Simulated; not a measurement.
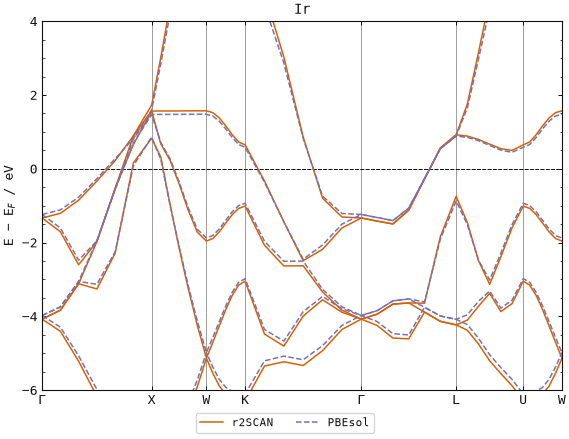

Band structures of fcc Ir, space group Fm-3m (No. 225), 1 atom in the primitive cell (cubic a = 3.831 Å), by two methods on the same cell. Each is counted from its own Fermi level.

> How do the methods compare?

Both give a metal. Levels within 1 eV of the Fermi level in either run differ by 0.05 eV on average and by 0.12 eV at most (at L). Filled levels 1 to 5 eV under it lie 0.09 eV higher on average in PBEsol than in r2SCAN.

Settings. r2SCAN: all-electron LAPW, no spin polarisation, no spin-orbit coupling, 12×12×12 k mesh, Fermi-Dirac smearing of 0.05 eV. PBEsol: all-electron LAPW, no spin polarisation, no spin-orbit coupling, 12×12×12 k mesh, Fermi-Dirac smearing of 0.05 eV.

Bands are joined in order of energy. The cell is at 4 GPa in r2SCAN and −1 GPa in PBEsol. Spin-orbit coupling is left out, which matters for Ir.

Wall times: r2SCAN band structure, 12 s on one thread of Arm Neoverse V2; PBEsol band structure, 12 s on one thread of Arm Neoverse V1. Each time covers all that its run computed. The hosts were shared, so the times are rough. The program was a development build.
